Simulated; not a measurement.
Run report: BN, geometry relaxation (part 2 of 2)

Continued. System: BN (slab, 8 atoms in the cell). Method: DFT PBEsol, scalar-relativistic, plane waves, PAW, no spin polarisation; cutoff 420 eV, 12×12×1 k-mesh, Gaussian smearing of 0.05 eV. The structure derives from a Materials Project entry. It belongs to a series of runs on one base structure; here: (0 0 1) slab, atoms relaxed.

Geometry of the input (Å; fractional positions):
```
2.5042  0.0000  0.0000
-1.2521  2.1687  0.0000
0.0000  0.0000  25.4461
B  0.6667  0.3333  0.2947
N  0.3333  0.6667  0.2948
B  0.3333  0.6667  0.4316
N  0.0000  0.0000  0.4316
B  0.0000  0.0000  0.5684
N  0.6667  0.3333  0.5684
B  0.6667  0.3333  0.7052
N  0.3333  0.6667  0.7053
```

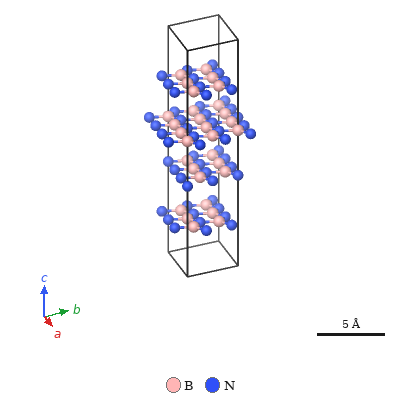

Fig. 1: The geometry at step 2 of the log (ball-and-stick view of the 3 × 2 repeat of the cell, with the vacuum cut short, seen slightly off an axis; bonded neighbours outside the cell are drawn too).

```
WARN: The output density's exchange-correlation potential varies sharply where the density is thin. Do not read a vacuum level from v_tot or v_xc, or from such a field of the output density. On a cell that repeats whose density bears no net charge and no dipole along the vacuum's axis use v_es (v_loc + v_h of the components); under efield.dipole_correction with no amplitude use v_es + v_field, which holds any external_charges[].barrier, or the levels of the report's work_function block, which leave it out; under a non-zero efield.amplitude the vacuum is tilted and has no level; on a cell that repeats and bears such a dipole with no correction it is tilted too, and efield.dipole_correction with no amplitude gives each side of its ramp a level where efield: is served; in a cell that repeats whose density bears a net charge (total_charge, or a fill off its count) it is curved and has none; of a slab under crystal.periodic whose density bears no net charge use v_es, which has a level on each side, short of where the two are joined; of another it falls or rises all the way out and has none; of a slab beside external_charges read slab_vacuum_level instead, which it has where they leave it neutral. The grid or the basis barely resolves most such structure, and the values can differ between equally converged runs; as a rule a tighter scf.convergence.dr2_threshold does not remove it. Where the density itself ripples (under the LDA too) a higher basis.ecutwfc lessens it. The files hold the spikes' plane waves up to the density's cutoff. Files: v_tot_of_output_density and the like, and their columns of v_z.tsv (output.write_potential); v_xc_of_output_density and the like, and their columns of v_comp_z.tsv (output.write_potential_components). Measured: with its Gaussian average of σ = 0.25 Å subtracted twice, the exchange-correlation potential is over 0.1 eV at 273 of the grid points where the equally averaged density (valence and model cores) is under 1e-3 e/Å³, and 0.578 eV at the most among them, at an averaged density of 2.2e-7 e/Å³. The input density's (outcome.potential() and, of a run that writes arrays, v_tot and v_xc) is over 0.1 eV, so measured, at 59 points of its own thin density, 0.246 eV at the most. See output.write_potential in the manual, Limitations
SCF converged after 6 iterations
Free energy (F): -2135.107435 eV
Harris-Foulkes:  -2135.107435 eV  (|F-HF|=2.16e-10)
Internal energy: -2135.107435 eV  (E = F + TS)
E sigma→0 (E₀):  -2135.107435 eV
Fermi energy:    1.826957 eV
Dipole field:    D = -0.008453 V/Å  (p = -0.006456 e·Å, saw-weighted, corrected)
Work function:   Φ+ = 3.8126 eV   Φ− = 3.5975 eV
Levels:          The Fermi level and band energies are counted from a zero that moves with the ramp; work functions are not
--- Per-component energies (eV) ---
  E_band       = -240.320379
  E_kinetic    = 730.741475
  E_local      = -17225.762178  (includes V_loc(G=0)·N_el)
  E_nonlocal   = 231.949272
  E_hartree    = 8284.475599
  E_xc         = -364.634288
  E_vxc        = -454.327835  (∫ρ·V_xc dr)
  E_paw        = -795.696752  (= ΣΔE_a)
  E_vpaw       = -91.875284  (= ΣTr[D̂ρ^β])
  E_aug_tail   = 0.000384  (compensation charges beyond the density's cutoff)
  E_efield     = 0.000027  (sawtooth field / dipole correction)
  E_vefield    = 0.000048  (∫n·V_field dr)
  E_ewald      = 7003.647787
  E_core_change = 0.171239  (= ΣΔE_core)
  E_smearing   = -0.000000  (= −TS)
  E_closure    = -0.000000  (closes the sum)
  Σ components = -2135.107435   (vs F -2135.107435, Δ=0.00e0)
--- Forces (eV/Å), atoms counted from 1 ---
  atom   1  B      0.00000000     0.00000000    -0.01925492
  atom   2  N      0.00000000    -0.00000000     0.01837504
  atom   3  B      0.00000000     0.00000000    -0.00688358
  atom   4  N      0.00000000    -0.00000000     0.00612430
  atom   5  B      0.00000000     0.00000000    -0.00623413
  atom   6  N      0.00000000    -0.00000000     0.00709237
  atom   7  B     -0.00000000     0.00000000     0.00329168
  atom   8  N      0.00000000    -0.00000000    -0.00238271
  max |Σ_I F_I| component: 1.28e-4 eV/Å
--- Band table (eV; the first three rows and the last of 19) ---
  k-point 0: bands = ["-18.1443", "-18.0533", "-17.9713", "-17.8681", "-6.3500", "-5.9461", "-5.4329", "-4.9651", "-1.7986", "-1.7986", "-1.7397", "-1.7397", "-1.6661", "-1.6661", "-1.5829", "-1.5829", "4.3908", "4.7493", "5.3209", "6.1609", "6.3811", "7.7441", "8.0153", "9.3019"]
  k-point 1: bands = ["-18.0092", "-17.9190", "-17.8374", "-17.7347", "-6.1640", "-5.7637", "-5.2557", "-4.7926", "-2.3592", "-2.2998", "-2.2262", "-2.1436", "-2.0591", "-2.0001", "-1.9265", "-1.8432", "4.6282", "4.9763", "5.5397", "6.3749", "6.5885", "7.9200", "8.1655", "9.3898"]
  k-point 2: bands = ["-17.6114", "-17.5234", "-17.4432", "-17.3421", "-5.6136", "-5.2261", "-4.7366", "-4.2885", "-3.7722", "-3.7103", "-3.6367", "-3.5552", "-2.6937", "-2.6342", "-2.5607", "-2.4773", "5.2855", "5.6191", "6.1532", "6.9884", "7.1289", "8.3579", "8.4088", "9.5894"]
  k-point 18: bands = ["-14.4062", "-14.3480", "-14.2744", "-14.1905", "-8.4435", "-8.3887", "-8.3152", "-8.2332", "-7.6232", "-7.5660", "-7.4925", "-7.4117", "-0.5018", "-0.4538", "-0.3801", "-0.2766", "4.1206", "4.1803", "4.2544", "4.3759", "11.5283", "11.5812", "11.6447", "11.7972"]
--- Relaxed structure (2 steps of the walk, 2 accepted, 0 SCFs on fresh bases) ---
  F+E_penalty+E_count = -2135.10743453 eV   max|allowed force component| = 1.927e-2 eV/Å
  atoms:
    - { symbol: B, position: [0.6666666666666665, 0.33333333333333337, 0.2944665796786585] }
    - { symbol: N, position: [0.33333333333333337, 0.6666666666666667, 0.29435474641139464] }
    - { symbol: B, position: [0.33333333333333337, 0.6666666666666667, 0.4315408792022296] }
    - { symbol: N, position: [-1.0523181167492435e-19, 4.943527831026603e-33, 0.4315397385520897] }
    - { symbol: B, position: [1.115100570744757e-19, -2.157983107076882e-32, 0.5684650809816325] }
    - { symbol: N, position: [0.6666666666666665, 0.33333333333333337, 0.5684642559872726] }
    - { symbol: B, position: [0.6666666666666665, 0.33333333333333337, 0.7055419505141917] }
    - { symbol: N, position: [0.33333333333333337, 0.6666666666666667, 0.7056267686725308] }
```

### Trajectory as extended XYZ (Å, eV, eV/Å), 2 frames, from step=1 to step=2
```
8
Lattice="2.5042 0.0000 0.0000 -1.2521 2.1687 0.0000 0.0000 0.0000 25.4461" Properties=species:S:1:pos:R:3:forces:R:3 step=1 energy=-2135.10734
B     1.2521    0.7229    7.5000    0.0000   0.0000   0.0434
N     0.0000    1.4458    7.5015    0.0000   0.0000  -0.0453
B     0.0000    1.4458   10.9815    0.0000   0.0000   0.0158
N     0.0000    0.0000   10.9831    0.0000   0.0000  -0.0160
B     0.0000    0.0000   14.4631    0.0000   0.0000   0.0159
N     1.2521    0.7229   14.4646    0.0000   0.0000  -0.0157
B     1.2521    0.7229   17.9446    0.0000   0.0000  -0.0053
N     0.0000    1.4458   17.9461    0.0000   0.0000   0.0071
8
Lattice="2.5042 0.0000 0.0000 -1.2521 2.1687 0.0000 0.0000 0.0000 25.4461" Properties=species:S:1:pos:R:3:forces:R:3 step=2 energy=-2135.10743
B     1.2521    0.7229    7.4930    0.0000   0.0000  -0.0193
N     0.0000    1.4458    7.4902    0.0000   0.0000   0.0184
B     0.0000    1.4458   10.9810    0.0000   0.0000  -0.0069
N     0.0000    0.0000   10.9810    0.0000   0.0000   0.0061
B     0.0000    0.0000   14.4652    0.0000   0.0000  -0.0062
N     1.2521    0.7229   14.4652    0.0000   0.0000   0.0071
B     1.2521    0.7229   17.9533    0.0000   0.0000   0.0033
N     0.0000    1.4458   17.9555    0.0000   0.0000  -0.0024
```

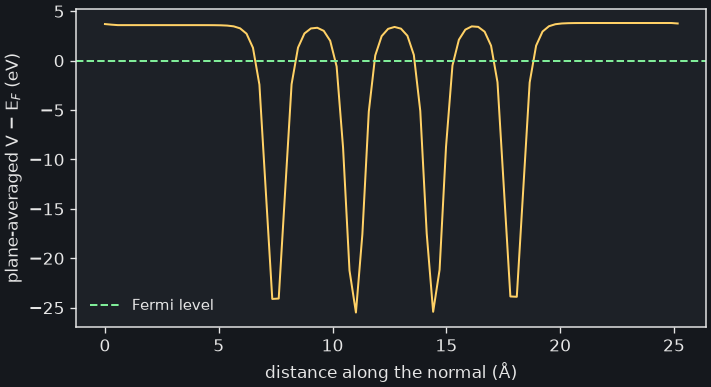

Fig. 2: Plane average of the electrostatic potential energy of an electron across the cell, from the Fermi level. The vacuum level lies 3.81 eV above the Fermi level on the upper side and 3.60 eV on the lower.

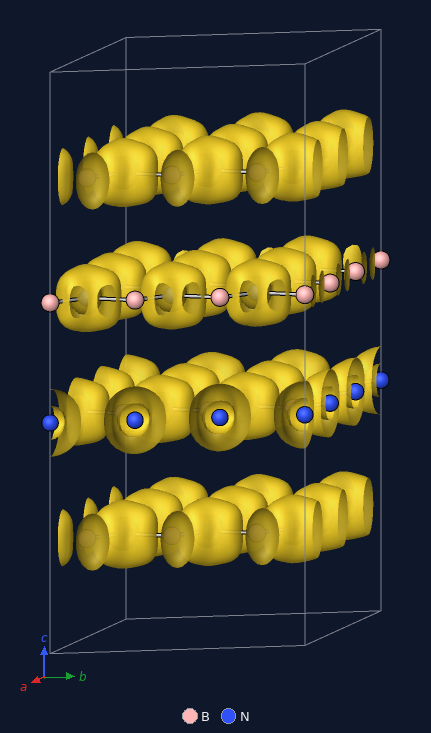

Fig. 3: Isosurface of the electron localisation function at 0.7 (yellow), seen slightly off an axis. Only the valence region is drawn (cores and ρ < 0.01 e/Å³ removed). Sticks mark near contacts. Counts are for one cell; the picture repeats the cell along the surface.  Values along some short contacts: B–N (1.45 Å): the ELF peaks at about 0.95 between the atoms, which marks a polar covalent bond. In a PAW calculation such maps are meaningful between the atoms, not at the nuclei.

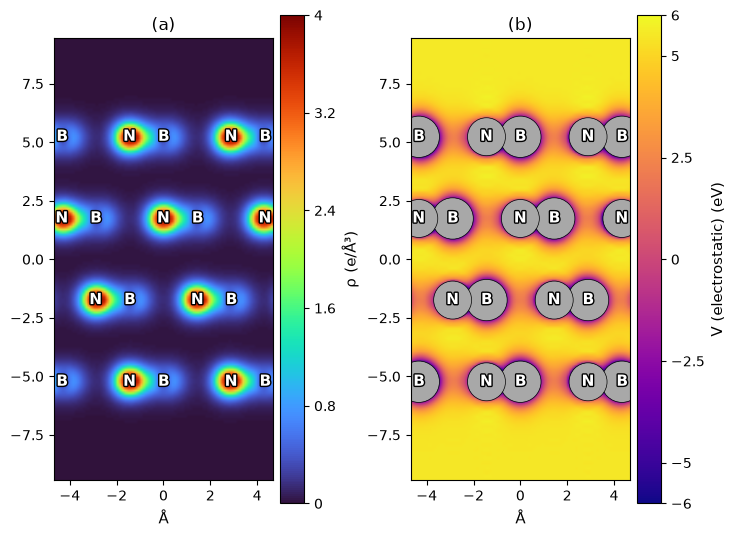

Fig. 4: (a) valence electron density; (b) electrostatic potential (local pseudopotential plus Hartree) felt by an electron on the (110) plane of the calculation cell, a cut from vacuum to vacuum. Grey discs, where drawn, cover atomic cores. The section cuts through B and N sites. B–N (1.45 Å): ρ at the midpoint is about 1.8 e/Å³. The density dies away to nearly zero in the vacuum.

### Key numbers

- outcome: converged
- electrons treated: 32
- free energy: −2135.1074 eV
- vacuum level above the Fermi level, top face: 3.81 eV
- vacuum level above the Fermi level, bottom face: 3.60 eV
- Fermi energy: 1.827 eV
- gap on the k-point mesh: 4.21 eV
- final volume: 138.19 Å³
- vacuum level above the Fermi level (upper face): 3.81 eV
- largest force (length of the vector) at the end: 0.019 eV/Å
- wall time: 21 s
- peak memory: 0.35 GiB

Warnings of the run: the exchange-correlation potential is rough where the density is thin.

Hardware used: one thread of Arm Neoverse V2. The host was shared with other jobs. The program was a development build.
